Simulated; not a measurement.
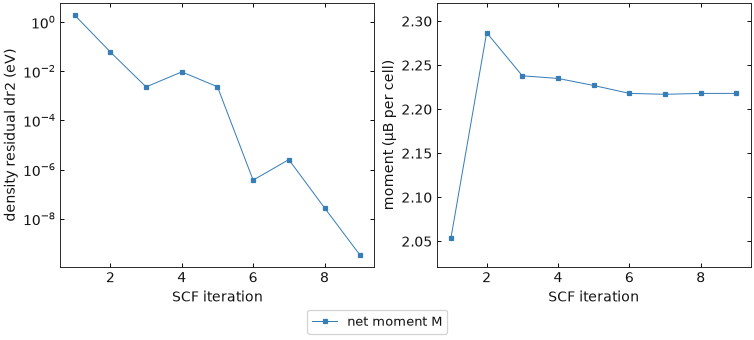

Figure. SCF iterations of a calculation: density residual dr2, magnetic moments. Fe (Fmmm, 1 atom in the cell; volume scaled by 1.02); the program, DFT, LDA, PAW with the program's default frozen-core files, scalar-relativistic; cutoff 420 eV, 16×16×16 k-mesh, Fermi–Dirac smearing of 0.05 eV, collinear spins. dr2 is the charge part; the magnetisation has a residual of its own.

Converged, in 9 iterations. The residual falls unevenly and jumps up by a factor of two or more twice on the way down. The residual starts near 2 and ends near 3 × 10⁻¹⁰ eV. The net moment goes from 2.1 to 2.2 μB per cell.

Run time: a run of the calculation behind this needed 22 s (wall time) on one thread of Arm Neoverse V1, with a peak memory of 0.48 GiB. The host was shared with other jobs. The program was a development build.
